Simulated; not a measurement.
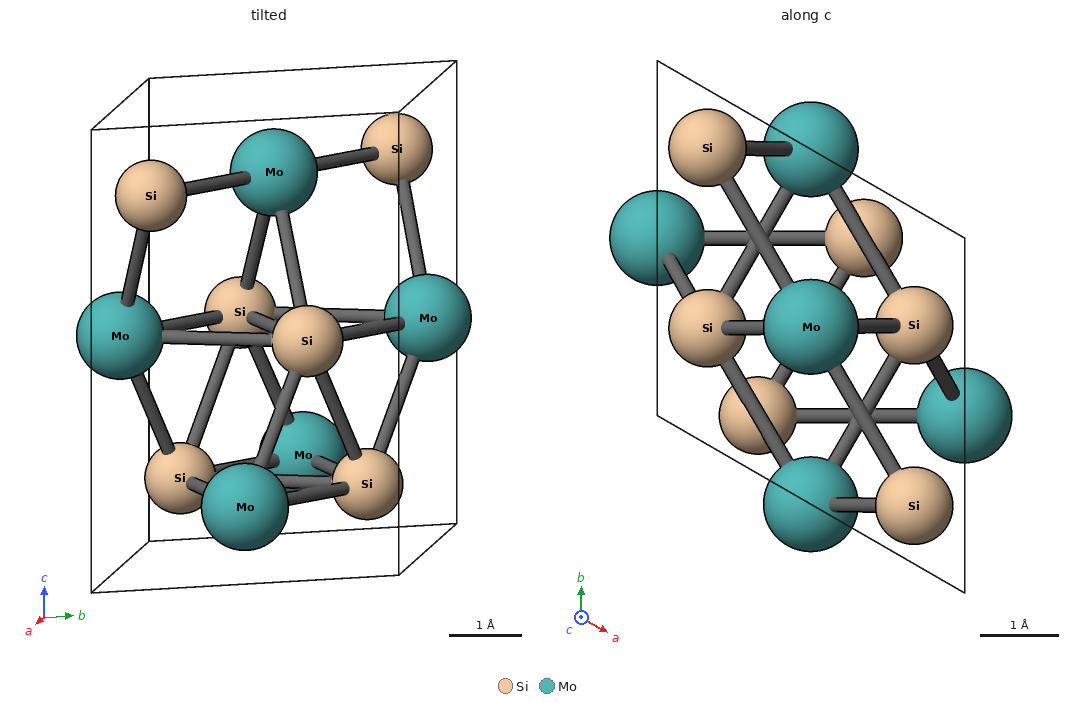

We look at a ball-and-stick model of the crystal slightly off an axis and along the c axis. The lines enclose the conventional unit cell; boundary atoms appear with their images.

Si2Mo, space group P6_222 (No. 180), a = 4.584 Å, b = 4.584 Å, c = 6.577 Å, α = 90.00°, β = 90.00°, γ = 120.00°. The structure comes from a structure listed in the Materials Project. Earlier steps of the study may have refined or changed the cell and positions. It was the input of a calculation with the program.

This one geometry was computed with an electronic-structure code (DFT, plane waves, PAW) at five levels of theory: PBE, PBE0, PBE with spin-orbit coupling, HSE06 and r2SCAN. It was relaxed beforehand with r2SCAN.

Question: Which level gives the highest pressure at this volume, and what does that say about its equilibrium volume?

Answer: Highest: PBE (3.8 GPa) and PBE with spin-orbit coupling (3.8 GPa), which points to the largest equilibrium volume. Lowest, with the smallest volume: PBE0 (-2.5 GPa) and HSE06 (-2.2 GPa). Levels within 0.5 GPa of each other can't be told apart.

Question: How does the band gap change with the level of theory?

Answer: PBE with spin-orbit coupling: a gap of 0.05 eV, indirect; PBE: a gap of 0.05 eV, indirect; r2SCAN: a gap of 0.16 eV, indirect; HSE06: a gap of 0.54 eV, indirect; PBE0: a gap of 1.17 eV, indirect.

Question: Collect the results in a table.

Answer:
| level | cutoff (eV) | k-mesh of the run's cell | gap (eV) | pressure (GPa) |
| --- | --- | --- | --- | --- |
| PBE | 420 | 6×6×4 | 0.05 | 3.8 |
| PBE0 | 420 | 6×6×2 | 1.17 | -2.5 |
| PBE with spin-orbit coupling | 420 | 6×6×4 | 0.05 | 3.8 |
| HSE06 | 420 | 6×6×2 | 0.54 | -2.2 |
| r2SCAN | 500 | 6×6×4 | 0.16 | 0.0 |

Gaps are taken on the k-mesh or band path of each run.

Timing: 5 timed runs behind this (inputs of 9 atoms) took 6.8 s to 1.8 min of wall time each (median 23 s), on 4 threads of Arm Neoverse V2. Among them: r2SCAN single point, 6.8 s; PBE band structure, 6.9 s; PBE0 single point, 1.7 min; HSE06 single point, 1.8 min. Launch command: `dft run input.yaml --threads 4 --pin off --max-ram 7372MiB --backend cpu --events-out ev --progress --plain --runs-dir out`. Each time covers all that its run computed. The hosts were shared, and the program was a development build.
